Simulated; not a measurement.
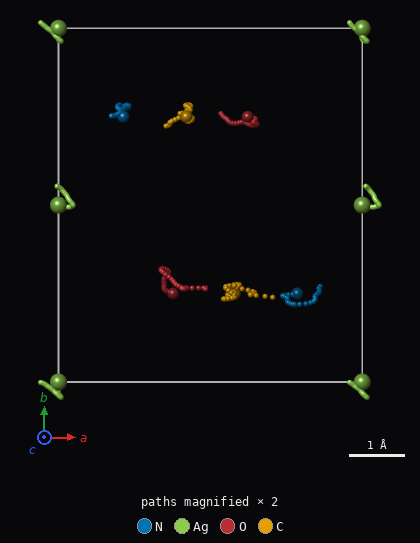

First-principles dynamics of an 8-atom cell of AgCNO (set up in P2_1/m), 80 fs long. Dots mark each atom's position at evenly spaced times, in the colour of its element; spheres stand at the starting positions. The excursions are magnified 2 times. Seen along the c axis in the simulation cell.

The calculation used an electronic-structure code, DFT, PAW plane waves, PBE. Set-up: plane-wave cutoff 420 eV; k-point mesh 3 × 3 × 4; Fermi-Dirac smearing 0.1 eV; Langevin thermostat and barostat (NPT); set temperature 1200 K; time step 2 fs; target pressure 0 GPa.

Q: How do the atoms move?

A: In the second half of the run the atoms are, in the root-mean-square, this far from where they began (common drift taken out): O 0.32 Å, C 0.23 Å, N 0.19 Å, Ag 0.12 Å. The run lasts only 80 fs, too short to tell vibration from diffusion. Over the second half the temperature averages 1086 K (spread ±297 K). The potential energy in the second half lies on average 83.7 meV per atom above the first frame. The mean pressure there is 1.0 GPa. The volume ends +2.5 % from the start. The conserved quantity moves between −8 and 7.6 meV per atom from its start, in jumps that begin near 0 fs. That is too much for reliable dynamics.

The run behind this (8 atoms in its input) needed 4.3 min on 2 threads of Arm Neoverse V1, with a peak memory of 0.46 GiB. The command was `dft run input.yaml --threads 2 --pin off --max-ram 2560MiB --backend cpu --events-out ev --progress --plain --runs-dir out`. The host was shared, and the program was a development build.
